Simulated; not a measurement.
## Run report: SiC, single-point calculation (part 1 of 2)

The run: single-point calculation of SiC (slab, 10 atoms in the cell). Method and program: DFT r2SCAN, scalar-relativistic, plane waves, PAW, no spin polarisation.

The structure derives from an entry of the Crystallography Open Database. It belongs to a series of runs on one base structure; here: (1 1 1) slab cut from the bulk. Figures and captions count atoms from 1; the log counts them from 0 in places.

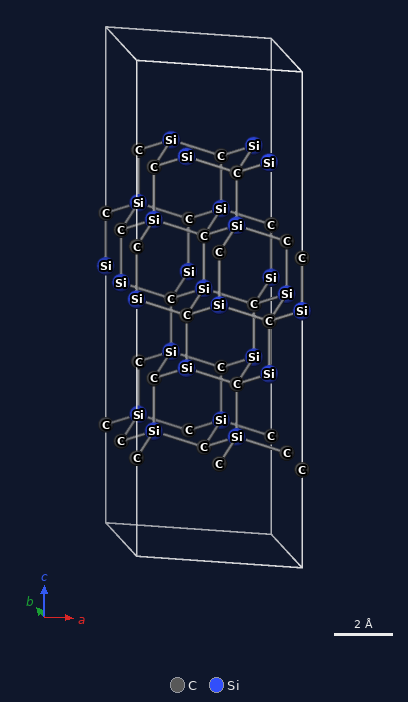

*The input geometry (ball-and-stick view of the 2 × 2 repeat of the cell, with the vacuum cut short, seen slightly off an axis).*

Near neighbours in the crystal (not all of them lie inside the picture): C has 3 Si at 1.89 Å; Si has 4 C at 1.89 Å; C has 4 Si at 1.89 Å; Si has 3 C at 1.89 Å.

### The input
```yaml
crystal:
  lattice:
    - [3.080362177, 0.0, 0.0]
    - [-1.5401810885, 2.6676718981, 0.0]
    - [0.0, 0.0, 25.6891970385]
  atoms:
    - { symbol: C, position: [0.0, 0.0, 0.2919515152] }
    - { symbol: Si, position: [0.3333333333, 0.6666666667, 0.3164278075] }
    - { symbol: C, position: [0.3333333333, 0.6666666667, 0.3898566845] }
    - { symbol: Si, position: [0.6666666667, 0.3333333333, 0.4143329769] }
    - { symbol: C, position: [0.6666666667, 0.3333333333, 0.4877618538] }
    - { symbol: Si, position: [0.0, 0.0, 0.5122381462] }
    - { symbol: C, position: [0.0, 0.0, 0.5856670231] }
    - { symbol: Si, position: [0.3333333333, 0.6666666667, 0.6101433155] }
    - { symbol: C, position: [0.3333333333, 0.6666666667, 0.6835721925] }
    - { symbol: Si, position: [0.6666666667, 0.3333333333, 0.7080484848] }
basis:
  ecutwfc: 500
kpoints:
  mp_grid: { grid: [9, 9, 1] }
hamiltonian:
  xc: r2scan
scf:
  occupations: { method: gaussian, width: 0.05 }
output:
  forces: true
  stress: true
  eigenvalues: true
  write_density: true
  write_potential: true
  elf: true
  volumetric_format: npy
efield:
  axis: 3
  dipole_correction: true
  ramp_width: 0.04
```

Hardware: 1 thread of Arm Neoverse N1, 98 GiB of memory available, shared host.

Launched with:
```bash
dft run input.yaml --threads 1 --pin off --max-ram 2560MiB --backend cpu --events-out ev --progress --plain --runs-dir out
```

### Output
```
Engine: dft, aarch64-unknown-linux-gnu
Pseudopotentials: kind: paw
Pseudopotential: C, paw, valence charge 4, recommended cutoff 500 eV (meta_gga), C.paw
Pseudopotential: Si, paw, valence charge 4, recommended cutoff 500 eV (meta_gga), Si.paw
Functional definition: r2SCAN
  parameter k0 = 0.174
  parameter k1 = 0.065
  parameter a1 = 4.9479
  exchange = r2scan_x(k0 = k0, k1 = k1, a1 = a1)
  correlation = r2scan_c
Crystal: 10 atoms, lattice volume = 211.098 Å³
Basis set: ecut = 500 eV, 5385 PW (Γ), exchange–correlation on 96×96×768 points (64 copies of the dense FFT grid, shifted against one another)
Bands: 30, of which v1, the nominal top of the filled ones, is band 20 counted from 1 (19 counted from 0)
Symmetry: 6 space group operations
Space group: P3m1 (ITA 156), of the structure as read, at distance tolerance 6.0e-5 Å
k-points: 12 of 81 (time reversal used)
Non-local potential: C, projectors of the file, l = 0: 2, l = 1: 2, l = 2: 1
Non-local potential: Si, projectors of the file, l = 0: 2, l = 1: 2, l = 2: 2
PAW form: soft (Blöchl's): semilocal exchange-correlation on the pseudo side does not see the compensation charge
PAW frozen core: C, regenerated for the run's functional (the file was generated under x = pbe(κ = 0.804, μ = 0.2195149727645171), c = pbe(β = 0.06672455060314922))
PAW frozen core: Si, regenerated for the run's functional (the file was generated under x = pbe(κ = 0.804, μ = 0.2195149727645171), c = pbe(β = 0.06672455060314922))
PAW one-centre angular grid: C, 302 points (default); XC on 239 of its mesh's 2573 points in the sphere
PAW one-centre angular grid: Si, 302 points (default); XC on 160 Gauss nodes
Initial density: superposition of atomic densities (neutral atoms: chi_scale 0, normalization atom), corrected by the library's trained network
Initial wavefunctions: pseudopotential atomic-orbital guess
Functional: x = r2scan, c = r2scan; τ floored in thin density (d = 2e-4 eV/Å³)
SCF iter   1: F=—  HF=-4451.813739 eV  |F-HF|=—  |Δ(HF+E_count)|=         —  Δρ=2.35e-2  dr2=2.91e1  dr2_τ=8.28e-1  ethr=1.77e-3  p=0.140 e·Å  D=1.20e-1 V/Å  ΔV_dip=-3.08 eV  dr2_dipole=2.64e1  V_vac-E_F(+/−)=4.50/7.58 eV  ⟨swp⟩=9.2  Hψ=2533  notcnv=0  defer=31
efield: sawtooth ramp at fractional position 0.9800 (placed from the atoms, in the widest stretch of the axis that holds none; the zero of the levels goes with the place), width 0.0400; the density the first Hamiltonian is built on has a dipole p = 0.140 e·Å; the dipole correction subtracts the counter field D = 1.20e-1 V/Å, which shifts the + side's vacuum level by -3.08 eV against the − side's; the planar-averaged density in the ramp window peaks in size at 1.0e-4 e/Å³
preconditioner: auto → LDOS  [metal: Δε(μ)=0.036 eV  Ē_g=11.858 eV  σ=0.050 eV  W_gap=0.37  n_scr=16 (ndim 8)  ℏωp=16.2 eV  f_vac=0.440  D(μ)=5.75/eV (n_scr^D=18)  β→1.0]
SCF iter   2: F=—  HF=-4452.027551 eV  |F-HF|=—  |Δ(HF+E_count)|=   2.14e-1  Δρ=2.48e-2  dr2=3.67e1  dr2_τ=1.95e-1  ethr=1.77e-3  p=0.096 e·Å  D=8.27e-2 V/Å  ΔV_dip=-2.12 eV  dr2_dipole=3.13e1  V_vac-E_F(+/−)=4.67/6.80 eV  ⟨swp⟩=2.9  Hψ=654  notcnv=0  defer=39
SCF iter   3: F=—  HF=-4451.897938 eV  |F-HF|=—  |Δ(HF+E_count)|=   1.30e-1  Δρ=4.64e-3  dr2=1.47e0  dr2_τ=1.18e-3  ethr=1.77e-3  p=0.101 e·Å  D=8.64e-2 V/Å  ΔV_dip=-2.22 eV  dr2_dipole=1.19e0  V_vac-E_F(+/−)=4.66/6.87 eV  ⟨swp⟩=2.0  Hψ=398  notcnv=0  defer=39
SCF iter   4: F=—  HF=-4451.896764 eV  |F-HF|=—  |Δ(HF+E_count)|=   1.17e-3  Δρ=4.14e-3  dr2=4.63e-1  dr2_τ=1.34e-3  ethr=1.77e-3  p=0.103 e·Å  D=8.83e-2 V/Å  ΔV_dip=-2.27 eV  dr2_dipole=3.87e-1  V_vac-E_F(+/−)=4.56/6.83 eV  ⟨swp⟩=1.4  Hψ=348  notcnv=0  defer=39
SCF iter   5: F=—  HF=-4451.893947 eV  |F-HF|=—  |Δ(HF+E_count)|=   2.82e-3  Δρ=1.88e-3  dr2=2.64e-2  dr2_τ=2.90e-4  ethr=1.16e-3  p=0.105 e·Å  D=9.00e-2 V/Å  ΔV_dip=-2.31 eV  dr2_dipole=2.33e-3  V_vac-E_F(+/−)=4.46/6.77 eV  ⟨swp⟩=1.4  Hψ=342  notcnv=0  defer=39
SCF iter   6: F=—  HF=-4451.892948 eV  |F-HF|=—  |Δ(HF+E_count)|=   9.99e-4  Δρ=2.03e-3  dr2=9.63e-2  dr2_τ=2.28e-4  ethr=6.60e-5  p=0.107 e·Å  D=9.16e-2 V/Å  ΔV_dip=-2.35 eV  dr2_dipole=7.99e-2  V_vac-E_F(+/−)=4.35/6.70 eV  ⟨swp⟩=2.5  Hψ=589  notcnv=0  defer=39
SCF iter   7: F=—  HF=-4451.891641 eV  |F-HF|=—  |Δ(HF+E_count)|=   1.31e-3  Δρ=9.92e-4  dr2=9.14e-3  dr2_τ=2.56e-5  ethr=6.60e-5  p=0.107 e·Å  D=9.20e-2 V/Å  ΔV_dip=-2.36 eV  dr2_dipole=3.19e-3  V_vac-E_F(+/−)=4.30/6.66 eV  ⟨swp⟩=1.3  Hψ=363  notcnv=0  defer=39
SCF iter   8: F=—  HF=-4451.891050 eV  |F-HF|=—  |Δ(HF+E_count)|=   5.91e-4  Δρ=7.79e-4  dr2=1.06e-2  dr2_τ=1.21e-5  ethr=2.28e-5  p=0.106 e·Å  D=9.12e-2 V/Å  ΔV_dip=-2.34 eV  dr2_dipole=9.10e-3  V_vac-E_F(+/−)=4.28/6.63 eV  ⟨swp⟩=1.8  Hψ=375  notcnv=0  defer=39
SCF iter   9: F=—  HF=-4451.891078 eV  |F-HF|=—  |Δ(HF+E_count)|=   2.74e-5  Δρ=2.90e-4  dr2=5.96e-4  dr2_τ=2.15e-6  ethr=2.28e-5  p=0.103 e·Å  D=8.86e-2 V/Å  ΔV_dip=-2.28 eV  dr2_dipole=9.55e-6  V_vac-E_F(+/−)=4.33/6.61 eV  ⟨swp⟩=1.3  Hψ=335  notcnv=0  defer=39
SCF iter  10: F=—  HF=-4451.891132 eV  |F-HF|=—  |Δ(HF+E_count)|=   5.44e-5  Δρ=1.99e-4  dr2=2.47e-3  dr2_τ=6.15e-6  ethr=1.49e-6  p=0.102 e·Å  D=8.72e-2 V/Å  ΔV_dip=-2.24 eV  dr2_dipole=2.21e-3  V_vac-E_F(+/−)=4.36/6.60 eV  ⟨swp⟩=2.1  Hψ=458  notcnv=0  defer=39
SCF iter  11: F=—  HF=-4451.891141 eV  |F-HF|=—  |Δ(HF+E_count)|=   8.99e-6  Δρ=1.80e-4  dr2=6.74e-4  dr2_τ=1.87e-6  ethr=1.49e-6  p=0.102 e·Å  D=8.73e-2 V/Å  ΔV_dip=-2.24 eV  dr2_dipole=4.58e-4  V_vac-E_F(+/−)=4.36/6.60 eV  ⟨swp⟩=1.3  Hψ=329  notcnv=0  defer=39
SCF iter  12: F=—  HF=-4451.891142 eV  |F-HF|=—  |Δ(HF+E_count)|=   6.27e-7  Δρ=1.22e-4  dr2=3.84e-4  dr2_τ=3.09e-7  ethr=1.49e-6  p=0.102 e·Å  D=8.74e-2 V/Å  ΔV_dip=-2.24 eV  dr2_dipole=2.74e-4  V_vac-E_F(+/−)=4.36/6.60 eV  ⟨swp⟩=1.0  Hψ=321  notcnv=0  defer=39
SCF iter  13: F=—  HF=-4451.891139 eV  |F-HF|=—  |Δ(HF+E_count)|=   3.09e-6  Δρ=4.77e-5  dr2=1.45e-4  dr2_τ=5.02e-7  ethr=9.61e-7  p=0.102 e·Å  D=8.75e-2 V/Å  ΔV_dip=-2.25 eV  dr2_dipole=1.33e-4  V_vac-E_F(+/−)=4.35/6.60 eV  ⟨swp⟩=1.2  Hψ=330  notcnv=0  defer=39
SCF iter  14: F=—  HF=-4451.891144 eV  |F-HF|=—  |Δ(HF+E_count)|=   4.87e-6  Δρ=3.54e-5  dr2=7.77e-5  dr2_τ=3.52e-8  ethr=3.63e-7  p=0.102 e·Å  D=8.76e-2 V/Å  ΔV_dip=-2.25 eV  dr2_dipole=7.06e-5  V_vac-E_F(+/−)=4.35/6.60 eV  ⟨swp⟩=1.2  Hψ=351  notcnv=0  defer=39
SCF iter  15: F=—  HF=-4451.891156 eV  |F-HF|=—  |Δ(HF+E_count)|=   1.23e-5  Δρ=1.24e-5  dr2=5.71e-6  dr2_τ=2.77e-9  ethr=1.94e-7  p=0.102 e·Å  D=8.77e-2 V/Å  ΔV_dip=-2.25 eV  dr2_dipole=5.35e-6  V_vac-E_F(+/−)=4.35/6.60 eV  ⟨swp⟩=1.2  Hψ=341  notcnv=0  defer=39
SCF iter  16: F=—  HF=-4451.891156 eV  |F-HF|=—  |Δ(HF+E_count)|=   2.95e-9  Δρ=4.06e-6  dr2=2.20e-7  dr2_τ=3.53e-10  ethr=1.43e-8  p=0.102 e·Å  D=8.77e-2 V/Å  ΔV_dip=-2.25 eV  dr2_dipole=1.45e-7  V_vac-E_F(+/−)=4.35/6.60 eV  ⟨swp⟩=1.5  Hψ=366  notcnv=0  defer=39
SCF iter  17: F=-4451.891156 eV  HF=-4451.891156 eV  |F-HF|=1.25e-8  |Δ(HF+E_count)|=   5.73e-9  Δρ=1.84e-6  dr2=1.66e-8  dr2_τ=2.44e-10  ethr=2.50e-10  p=0.102 e·Å  D=8.77e-2 V/Å  ΔV_dip=-2.25 eV  dr2_dipole=3.45e-9  V_vac-E_F(+/−)=4.35/6.60 eV  ⟨swp⟩=24.1  Hψ=3669  notcnv=0
SCF 1 converged in 17 iterations: F = -4451.891156 eV  dr2 = 1.66e-8
  greatest PAW one-centre occupation: 0.673 electrons in one spin orbital (limit 2), on the C atom at site 0 (counted from 0), in its partial waves of l = 0
```

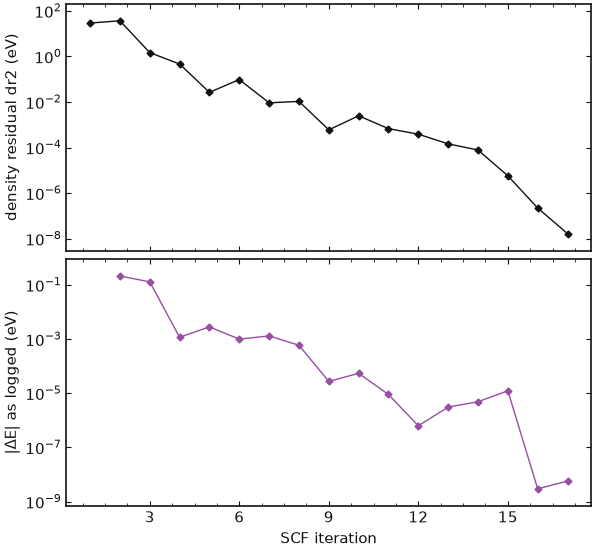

*Convergence of the self-consistent field: density residual dr2 and size of the energy change against the SCF iteration.*

The residual falls unevenly and jumps up by a factor of two or more 2 times on the way down.
